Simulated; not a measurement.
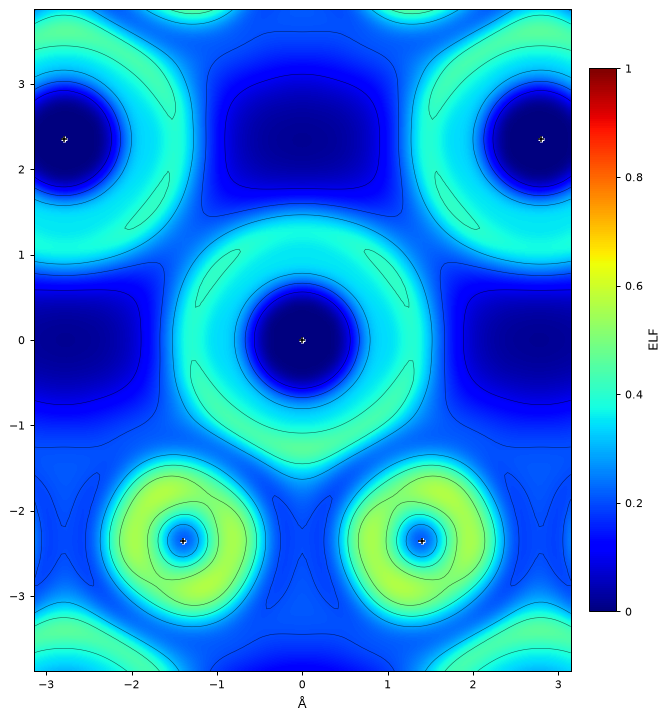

The ELF on a plane through atoms (crosses mark nuclei in the plane).

Computed with DFT PBE, scalar-relativistic, plane waves, PAW.

Candidates:
A. LaAs, a = 6.20 Å, b = 6.20 Å, c = 6.20 Å, α = 90.00°, β = 90.00°, γ = 90.00°. Space group Fm-3m.
B. CoSbS, a = 3.64 Å, b = 4.87 Å, c = 5.84 Å, α = 90.00°, β = 90.00°, γ = 90.00°. Space group Pmn2₁; computed without spin polarisation.
C. SbPd, a = 4.08 Å, b = 4.08 Å, c = 5.59 Å, α = 90.00°, β = 90.00°, γ = 120.00°. Space group P6₃/mmc; computed pressure about 6 GPa in this cell.

Question: Which candidate gave the map?

Answer: Candidate C: SbPd on the (110) plane of the conventional cell, which holds Sb and Pd. Sb–Pd (2.74 Å): the ELF is about 0.40 at the midpoint; no localised pair shows between them. Pd–Pd (2.80 Å): the ELF is about 0.20 at the midpoint; no shared electron pair shows on this line.

Cost: 3 timed runs behind this (inputs of 2 to 6 atoms) took 11 to 50 s of wall time each, on 1 to 4 threads of Arm Neoverse V1 or Intel Xeon 6975P-C (Granite Rapids), where recorded. Some hosts were shared with other jobs. The program was a development build.
